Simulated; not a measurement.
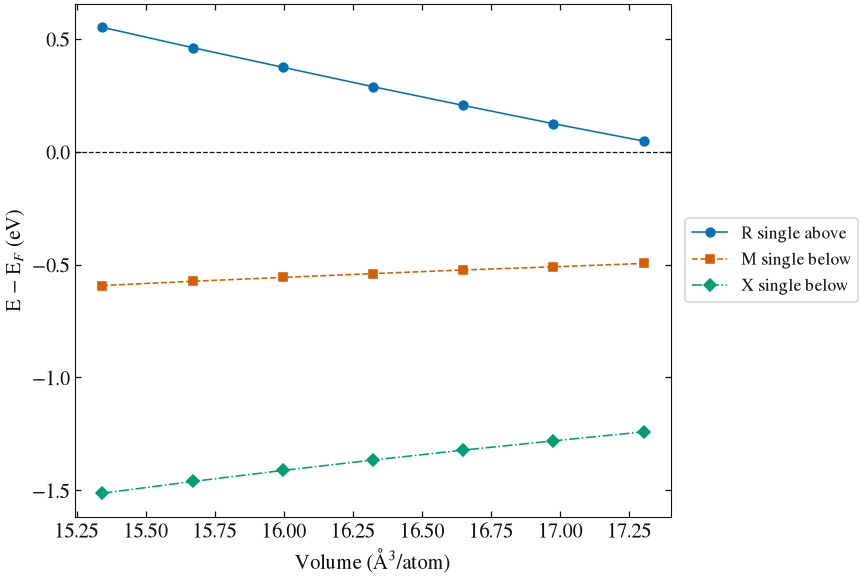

Levels at named k points against volume, from the Fermi level of each run. Each is named by its point, its degeneracy (spin aside) and its side of the Fermi level at the middle volume, where it is the nearest level on that side.

System: CsCl-type RhIn, space group Pm-3m, 2 atoms in the cell. The cell is scaled at fixed shape and fractional positions; at the middle volume, cubic a = 3.196 Å. Computed with an electronic-structure code: PBE, all-electron LAPW, no spin polarisation, no spin-orbit coupling, 8×8×8 k mesh, Fermi-Dirac smearing of 0.05 eV.

**How does each level move against the Fermi level from 15.34 Å³/atom to 17.30 Å³/atom?**

R single above goes from +0.55 to +0.05 eV, M single below goes from −0.59 to −0.49 eV and X single below goes from −1.51 to −1.24 eV.

| volume | R single above (eV) | M single below (eV) | X single below (eV) |
| --- | --- | --- | --- |
| 15.34 Å³/atom | 0.55 | −0.59 | −1.51 |
| 15.67 Å³/atom | 0.46 | −0.57 | −1.46 |
| 16.00 Å³/atom | 0.37 | −0.56 | −1.41 |
| 16.32 Å³/atom | 0.29 | −0.54 | −1.37 |
| 16.65 Å³/atom | 0.20 | −0.52 | −1.32 |
| 16.98 Å³/atom | 0.12 | −0.51 | −1.28 |
| 17.30 Å³/atom | 0.05 | −0.49 | −1.24 |

Spin-orbit coupling is left out, which matters for In. The k mesh is thin for a metal, so its Fermi level is uncertain. The Fermi level is that of this mesh and smearing. The pressure runs from 19 to −3 GPa along the series.

Run times: 6 timed runs behind this (PBE single point; inputs of 2 atoms) took 9.6 to 12 s of wall time each (median 10 s), on one thread of Intel Xeon Platinum 8488C (Sapphire Rapids). Launch command: `dft run input.yaml --threads 1 --pin off --max-ram 3072MiB --backend cpu --events-out ev --progress --plain --runs-dir out`. The hosts were shared with other jobs. The program was a development build.
